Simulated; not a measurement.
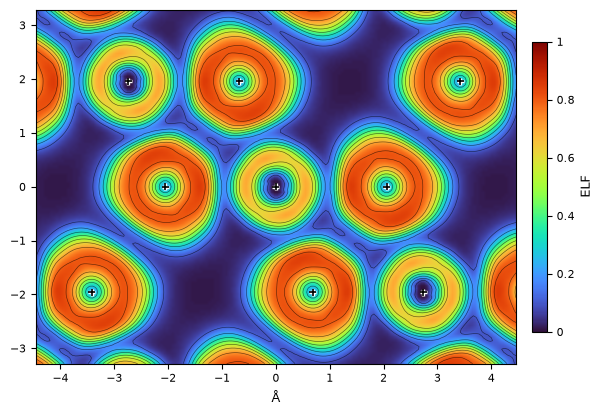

The electron localisation function on a plane through atoms (crosses mark nuclei in the plane).

Theory: DFT, PBE, plane waves, PAW.

Candidates:
A. TiO2, a = 3.39 Å, b = 3.39 Å, c = 8.22 Å, α = 90.00°, β = 90.00°, γ = 120.00°. Space group R-3m; started from the fluorite prototype, which need not be the ambient phase; changed on purpose from its base cell (shear 111 strain -1.0%); computed pressure about 9 GPa in this cell; computed without spin polarisation.
B. Si, a = 3.76 Å, b = 6.34 Å, c = 3.83 Å, α = 90.00°, β = 118.18°, γ = 90.00°. Space group P2₁/m; a structure from a database of computed crystals, not necessarily the ambient phase; started from the database structure prototype, which need not be the ambient phase; changed on purpose from its base cell (shear xy strain -4.2%).
C. AlAs, a = 4.01 Å, b = 4.01 Å, c = 6.58 Å, α = 90.00°, β = 90.00°, γ = 120.00°. Space group P6₃mc; started from the wurtzite prototype, which need not be the ambient phase.

> Which candidate gave the map?

Candidate A: TiO2 on the (110) plane of the conventional cell, which holds Ti and O. Ti–O (2.06 Å): the ELF peaks at about 0.85 in the valence shell of O, 0.6 Å from its nucleus, and is about 0.20 at the midpoint; no shared electron pair shows on this line.

Cost: 3 timed runs behind this (PBE single point; inputs of 3 to 4 atoms) needed 1.2 to 5 s of wall time each, on 4 threads of Arm Neoverse V1 or Arm Neoverse V2. Launch command: `dft run input.yaml --threads 4 --pin off --max-ram 4608MiB --backend cpu --events-out ev --progress --plain --runs-dir out`. The hosts were shared, so the times are rough. The program was a development build.
